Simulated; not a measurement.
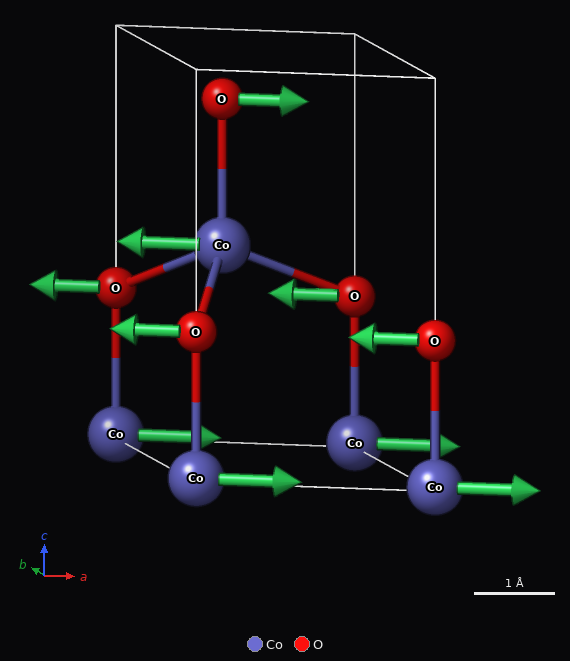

The lowest optical mode of crystalline CoO, space group P6₃mc (No. 186), at the zone centre. Displacements are drawn as green arrows; their common scale and sign are arbitrary. A ball-and-stick model of the cell of the calculation, seen slightly off an axis.

Theory: DFT PBEsol, scalar-relativistic, plane waves, PAW. Settings: plane-wave cutoff 420 eV; k-point mesh 18 × 18 × 8; occupations gaussian; smearing width 0.2 eV; collinear spin.

The frequencies depend somewhat on the k-mesh and the smearing.

### Is the structure stable against all modes at this point?

Yes: this softest mode has a real frequency, and so have all others here. That speaks for this wave vector alone: the rest of the zone isn't judged here. This is the E₂ mode (doubly degenerate; one member of the set is drawn) at 5.7 meV, the lowest optical level, Raman-active by symmetry. All motion is along a; atoms of one kind move against one another, with no net shift of any sublattice; it mainly bends the Co–O bonds; the kinetic energy is shared as Co 84 %, O 16 %.

A run of the PBEsol phonon calculation behind this took 8.2 min of wall time on 2 threads of Intel Xeon 6975P-C (Granite Rapids), with a peak memory of 4 GiB. The host was shared, so the time is rough. The program was a development build.
